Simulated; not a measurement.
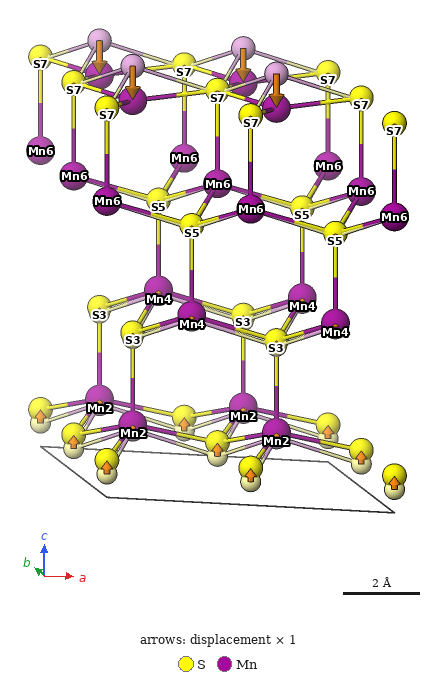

A relaxation of a slab of composition MnS (cut from the F-43m phase). The starting structure is drawn faded, the final one solid; orange arrows show the displacements, at their true length.

A ball-and-stick model of the 2 × 2 repeat of the cell, outlined in the plane, without the vacuum, seen slightly off an axis.

Case: (1 1 1) slab, atoms relaxed. The slab is the (1 1 1) face of MnS.

Level of theory: DFT PBE, scalar-relativistic, plane waves, PAW. Settings: plane-wave cutoff 420 eV; k-point mesh 9 × 9 × 1; occupations gaussian; smearing width 0.1 eV; collinear spin; dipole correction; atoms relaxed in a fixed cell; force threshold 0.02 eV/Å; at most 60 steps.

**What happened in the run?**

The largest move relative to the structure's centre is that of a Mn atom, 0.93 Å along the normal (−c). By element the largest moves are Mn 0.93 Å, S 0.37 Å. The lattice vectors keep their values. Near-neighbour distances that change, for instance: Mn–S 2.444 → 2.312 Å, Mn–S 2.444 → 2.520 Å, Mn–S 2.444 → 2.374 Å, Mn–S 2.444 → 2.472 Å. Among the angles between lasting bonds that change: Mn–S–Mn 109.5° → 85.2°, Mn–S–Mn 109.5° → 119.3°, S–Mn–S 109.5° → 119.3°. After 7 geometry steps the energy has fallen by 0.422 eV per cell of the calculation. Largest force component: 1 eV/Å at the start, 0.01 eV/Å at the end. The run took roughly 7 core-minutes on a shared host.
